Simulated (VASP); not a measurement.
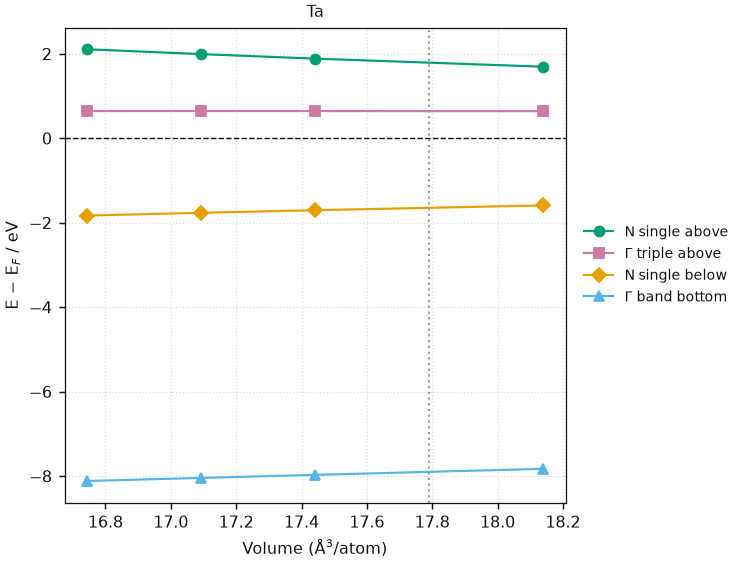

Levels at named k points against volume, from the Fermi level of each run. Each is named by its point, its degeneracy (spin aside) and its side of the Fermi level at the middle volume, where it is the nearest level on that side; the band bottom is the lowest valence level above the core-like shells. One run is left out (dotted line).

System: bcc Ta, space group Im-3m (No. 229), 1 atom in the primitive cell. The cell is scaled at fixed shape and fractional positions; at the middle volume, cubic a = 3.267 Å. Method: LDA, VASP PAW LDA potentials, release 64 (Ta_pv), no spin polarisation, no spin-orbit coupling, 10×10×10 k mesh, 520 eV cutoff, Fermi-Dirac smearing of 0.05 eV (VASP).

| volume | N single above (eV) | Γ triple above (eV) | N single below (eV) | Γ band bottom (eV) |
| --- | --- | --- | --- | --- |
| 16.74 Å³/atom | 2.11 | 0.64 | −1.83 | −8.12 |
| 17.09 Å³/atom | 1.99 | 0.64 | −1.77 | −8.04 |
| 17.44 Å³/atom | 1.88 | 0.64 | −1.71 | −7.97 |
| 18.14 Å³/atom | 1.69 | 0.64 | −1.59 | −7.83 |

### Estimate the levels at 17.79 Å³/atom.

Fits against the logarithm of the volume give +1.79 eV for N single above, +0.64 eV for Γ triple above, −1.65 eV for N single below and −7.90 eV for Γ band bottom. The run gives +1.78, +0.64, −1.65 and −7.90 eV; the largest miss is under 0.01 eV.

### How does the occupied bandwidth scale with volume?

The Fermi level lies 8.12 eV above the band bottom at the smallest volume and 7.83 eV at the largest, a power law of about V^−0.45.

Spin-orbit coupling is left out, which matters for Ta. The k mesh is thin for a metal, so its Fermi level is uncertain. The Fermi level is that of this mesh and smearing. The pressure runs from 10 to −8 GPa along the series.

Timing: 5 timed runs behind this (LDA equation of state) took 6 to 6.5 s of wall time each (median 6.4 s), on one MPI rank of Intel Xeon Platinum 8259CL (Skylake/Cascade Lake). Launch command: `mpirun -np 1 vasp_std > vasp.out`. The hosts were shared, so the times are rough.
